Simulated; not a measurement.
System: NaHF₂, space group R-3m (No. 166).

The cell holds 4 atoms.

Computed with an electronic-structure code: volume and cell lengths of one structure relaxed by several density functionals; plane waves with PAW datasets, Γ-centred k mesh. All runs: no spin polarisation.

occupations Gaussian; smearing width 0.02 eV.

The space group named is that of the starting cell.

Describe the result: the volume by functional. The cases: PBE; PBEsol; PBE+D3(BJ).

PBEsol gives 11.986 Å³/atom, PBE+D3(BJ) 12.039 Å³/atom and PBE 12.498 Å³/atom.

```tsv
functional	volume (Å³/atom)	gap on the k mesh (eV)
PBE	12.498	6.814
PBEsol	11.986	6.908
PBE+D3(BJ)	12.039	6.944
```

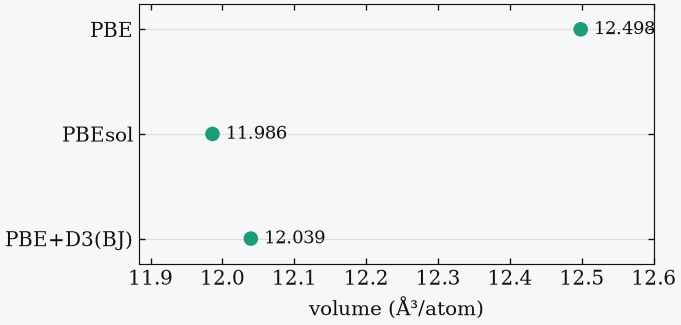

Caveats: odd k mesh can miss points on the zone edge.

Run times: 3 of the runs behind this (inputs of 4 atoms) took 13 to 18 s of wall time each, on one thread of Intel Xeon Platinum 8488C (Sapphire Rapids). The hosts were shared, and the program was a development build.
